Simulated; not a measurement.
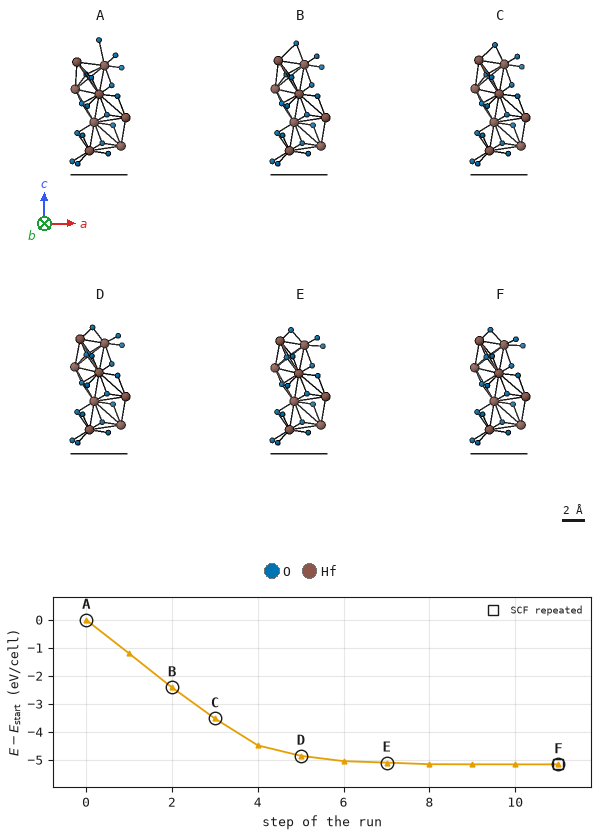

Frames of a constrained relaxation of a slab of composition Hf$_{8}$O$_{17}$ (cut from the P2_1/c phase), marked on the history of the run. A ball-and-stick model of the cell of the calculation, outlined in the plane, without the vacuum (origin shifted), seen along the b axis.

Case: 1 O a cell, anchor, over a hollow O-Hf-Hf site. The slab is the (0 0 1) face of HfO2 with O on it. 12 atoms are held fixed.

Level of theory: DFT PBE+D3(BJ), scalar-relativistic, plane waves, PAW.

Input
```yaml
crystal:
  lattice:
    - [5.126095951, 0.0, 0.0]
    - [0.0, 5.2021810339, 0.0]
    - [0.0, 0.0, 27.7472087125]
  atoms:
    - { symbol: O, position: [0.6347922139, 0.2419181659, 0.2883172892] }
    - { symbol: O, position: [0.5361300045, 0.7580818341, 0.2961752936] }
    - { symbol: O, position: [0.1832406025, 0.3358219387, 0.322068142] }
    - { symbol: Hf, position: [0.8445046138, 0.5424419743, 0.3315124605] }
    - { symbol: Hf, position: [0.4118787139, 0.0424419743, 0.3472748593] }
    - { symbol: O, position: [0.0731427251, 0.8358219387, 0.3567191777] }
    - { symbol: O, position: [0.7202533231, 0.2580818341, 0.3826120262] }
    - { symbol: O, position: [0.6215911137, 0.7419181659, 0.3904700305] }
    - { symbol: O, position: [0.2687017117, 0.1641780613, 0.4163628789] }
    - { symbol: Hf, position: [0.929965723, 0.9575580257, 0.4258071973] }
    - { symbol: Hf, position: [0.4973398231, 0.4575580257, 0.4415695962] }
    - { symbol: O, position: [0.1586038343, 0.6641780613, 0.4510139147] }
    - { symbol: O, position: [0.8059420475, 0.2460642658, 0.4796778172] }
    - { symbol: O, position: [0.7067388764, 0.7615638145, 0.4885251036] }
    - { symbol: O, position: [0.3491442613, 0.3320972083, 0.5124346173] }
    - { symbol: Hf, position: [0.0175366314, 0.5413107222, 0.5188912978] }
    - { symbol: Hf, position: [0.5904576601, 0.0520258638, 0.5359348439] }
    - { symbol: O, position: [0.2455560568, 0.8350206696, 0.5484930426] }
    - { symbol: O, position: [0.8783699597, 0.2748948508, 0.5740721046] }
    - { symbol: O, position: [0.7865196321, 0.7638673486, 0.5848979691] }
    - { symbol: O, position: [0.4223968141, 0.1807706014, 0.6072264576] }
    - { symbol: Hf, position: [0.1146506409, 0.9534605005, 0.6142279127] }
    - { symbol: Hf, position: [0.6193644076, 0.485390975, 0.6257147404] }
    - { symbol: O, position: [0.3129574154, 0.6861994464, 0.6481802624] }
    - { symbol: O, position: [0.015657488, 0.7083503073, 0.6989961846], spin: 2.0 }
basis:
  ecutwfc: 420
kpoints:
  mp_grid: { grid: [3, 3, 1] }
hamiltonian:
  xc: pbe
  dispersion: d3bj
scf:
  occupations: { method: gaussian, width: 0.05 }
output:
  forces: true
  eigenvalues: true
  populations: true
  write_density: true
  write_potential: true
  elf: true
  volumetric_format: npy
magnetization:
  spin_polarized: true
relax:
  adjacent_minimum: "off"
  f_tol: 0.04
  max_steps: 100
  constraints: [{ sites: [0, 1, 2, 3, 4, 5, 6, 7, 8, 9, 10, 11] }]
efield:
  axis: 3
  dipole_correction: true
  ramp_width: 0.04
```

Launched with:
```bash
dft run input.yaml --threads 8 --pin off --max-ram 20480MiB --backend cpu --events-out ev --progress --plain --runs-dir out
```

Describe the path.

Answer. The largest move is that of O25, 1.29 Å at 40° to the normal (−c side). By element the largest moves are O 1.29 Å, Hf 0.24 Å. The cell doesn't change. Among the contacts that change: Hf23–O25 3.099 → 1.985 Å, Hf22–O25 2.723 → 2.063 Å, Hf22–Hf23 3.802 → 4.144 Å, Hf22–Hf23 (another image) 3.532 → 3.199 Å. New near contacts form: Hf23–O25 (3.10 → 1.98 Å). Bond angles that change, for instance: Hf22–O20–Hf23 117.0° → 97.1°, Hf16–O20–Hf17 94.5° → 107.7°, Hf22–O24–Hf23 129.1° → 140.4°. After 10 accepted moves (11 points after the start) the energy has fallen by 5.157 eV per cell of the calculation. Largest force component left free by the constraints: 2 eV/Å at the start, 0.019 eV/Å at the end. 1 step only repeated the SCF at the same geometry. Cost: 7.7 min on 8 threads of Intel(R) Xeon(R) Platinum 8259CL CPU @ 2.50GHz (Skylake/Cascade Lake), with other jobs on the host, peak memory 5.2 GiB. From step 0 to 2: O25 moves most (0.39 Å), energy −2.411 eV per cell of the calculation. From step 2 to 3: O25 moves most (0.19 Å), energy −1.108 eV per cell of the calculation. From step 3 to 5: O25 moves most (0.39 Å), energy −1.333 eV per cell of the calculation. From step 5 to 7: O25 moves most (0.38 Å), energy −0.244 eV per cell of the calculation. From step 7 to 11: O24 moves most (0.22 Å), energy −61.7 meV per cell of the calculation.

Limits of the set-up: the periodic images lie only 5.1 Å apart, so the values are limited by the cell's size.
